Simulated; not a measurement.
System: MgZn₂O₃, space group P-3m1 (No. 164).

Input file:
```
crystal:
  lattice:
    - [3.0057061982, 0.0, 0.0]
    - [-1.5028530991, 2.603017924, 0.0]
    - [0.0, 0.0, 7.342905597]
  atoms:
    - { symbol: Mg, position: [0.0, 0.0, 0.0] }
    - { symbol: Zn, position: [0.3333333333, 0.6666666667, 0.6682898344] }
    - { symbol: Zn, position: [0.6666666667, 0.3333333333, 0.3317101656] }
    - { symbol: O, position: [0.3333333333, 0.6666666667, 0.1613721608] }
    - { symbol: O, position: [0.6666666667, 0.3333333333, 0.8386278392] }
    - { symbol: O, position: [0.0, 0.0, 0.5] }
kpoints:
  mp_grid: { grid: [9, 9, 4] }
hamiltonian:
  xc: r2scan
scf:
  occupations: { method: fixed }
dielectric: {}
```

Launched with:
```bash
dft run input.yaml --threads 4 --pin off --max-ram 6451MiB --backend cpu --events-out ev --progress --plain --runs-dir out
```

Computed with an electronic-structure code: Born effective charges by linear response at the zone centre, in units of the proton charge, Cartesian axes of the given cell; DFT, r2SCAN, plane waves, PAW. Level: r2SCAN, no spin polarisation.

| setting | value |
| --- | --- |
| periodic directions | 3 |
| potentials | PAW |
| wave cutoff | 500 eV |
| k mesh | 9×9×4 |

Describe the result: the mean Born effective charge of each atom. The cases: Mg; Zn 1; Zn 2; O 1; O 2; O 3.

Zn 1, Zn 2 and O 3 share the largest size, 2.28 e, and the charges add up to 0.00 e. Mg is the most anisotropic: its diagonal components run from 2.02 to 2.50 e.

```csv
atom,mean Born effective charge (e),Born charge xx (e),Born charge zz (e)
Mg,2.18,2.015,2.498
Zn 1,2.28,2.376,2.087
Zn 2,2.28,2.376,2.087
O 1,-2.23,-2.182,-2.318
O 2,-2.23,-2.182,-2.318
O 3,-2.28,-2.404,-2.036
```

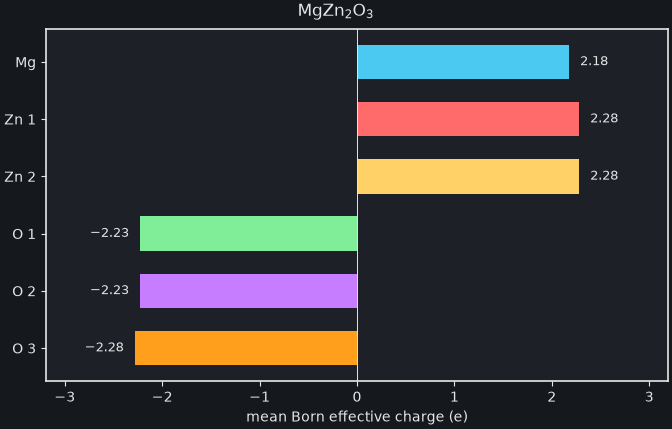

Timing: the run behind this (6 atoms in its input) took 2.7 min (wall time) on 4 threads of Arm Neoverse V1, with a peak memory of 1.5 GiB. The host was shared, so the time is rough. The program was a development build.
